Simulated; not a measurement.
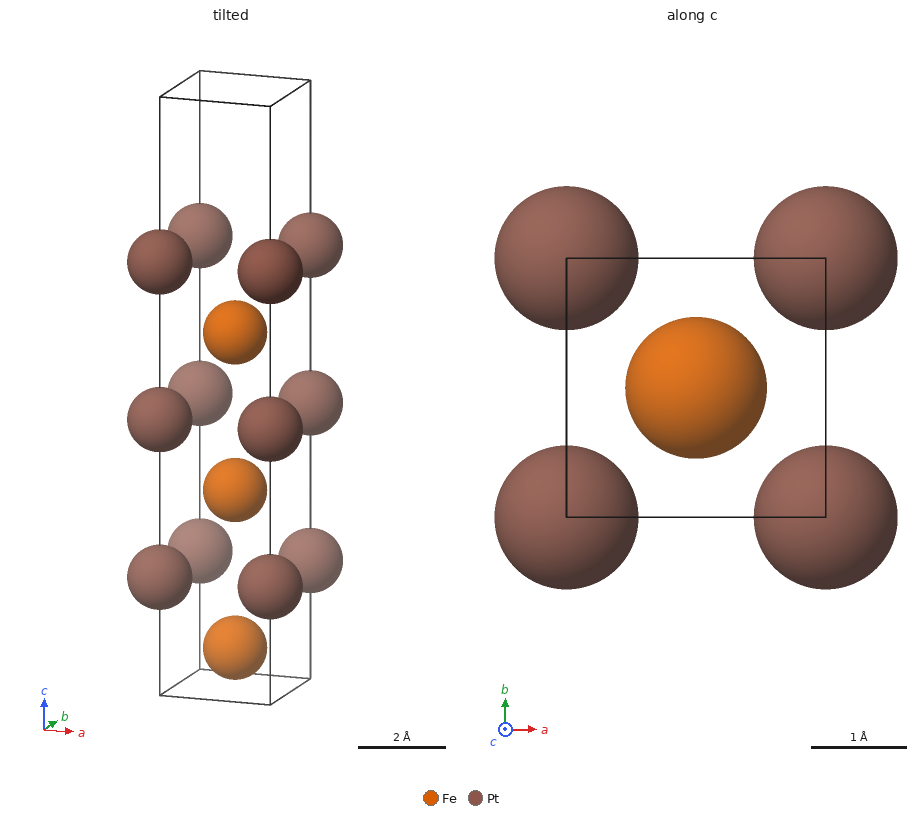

Spheres-only representation of a periodic structure, projected slightly off an axis and along the c axis. Lines trace the edges of the conventional unit cell. Cell: a = 2.73 Å, b = 2.73 Å, c = 14.30 Å, α = 90.00°, β = 90.00°, γ = 90.00°.

Its origin is a structure as deposited in the Crystallography Open Database. The crystal was then opened or pressed together across a cut. It went into a calculation with the program.

### Characterise what is shown.

The formula is FePt. The lattice is primitive tetragonal and the space group P4mm (No. 99). One cell contains 3 Fe, 3 Pt, 6 atoms in all. Fe takes three kinds of site: 1b with four Fe and four Pt (about 2.7 Å to Fe, 2.7 Å to Pt); 1b with eight Pt and four Fe in a cuboctahedral arrangement (about 2.7 Å to Pt, 2.7 Å to Fe); 1b with eight Pt and four Fe in a cuboctahedral arrangement (about 2.7 Å to Pt, 2.7 Å to Fe). Pt takes three kinds of site: 1a with four Fe and four Pt (about 2.7 Å to Fe, 2.7 Å to Pt); 1a with eight Fe and four Pt in a cuboctahedral arrangement (about 2.7 Å to Fe, 2.7 Å to Pt); 1a with eight Fe and four Pt in a cuboctahedral arrangement (about 2.7 Å to Fe, 2.7 Å to Pt).

Setup: DFT PBE, scalar-relativistic, plane waves, PAW; a cutoff energy of 420 eV, k-points about 0.11 Å⁻¹ apart, Gaussian smearing of 0.15 eV, collinear spins.

### Which atoms carry magnetic moments in this run, and how do they order?

The state reached is ferromagnetic. Sizes: Fe 3.0 to 3.1 μB and Pt 0.3 to 0.4 μB; net moment 10.1 μB in the run's cell of 6 atoms.

### Does it come out as a metal, or with a gap?

No gap: in this calculation bands cross the Fermi level.

### Does the calculation find this structure at rest?

No. The largest force is 0.67 eV/Å, on Fe. The pressure is -3.6 GPa, so the cell would contract.

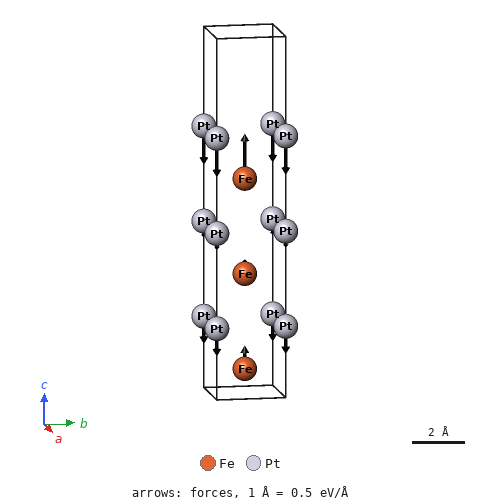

The forces as arrows. The run's cell of 6 atoms is drawn, so axes and origin can differ from the first picture.

Time and hardware: the PBE single point behind this (6 atoms in its input) needed 7 min of wall time on 2 threads of Arm Neoverse V2, with a peak memory of 2.4 GiB. Launch command: `dft run input.yaml --threads 2 --pin off --max-ram 5120MiB --backend cpu --events-out ev --progress --plain --runs-dir out`. The host was shared, and the program was a development build.
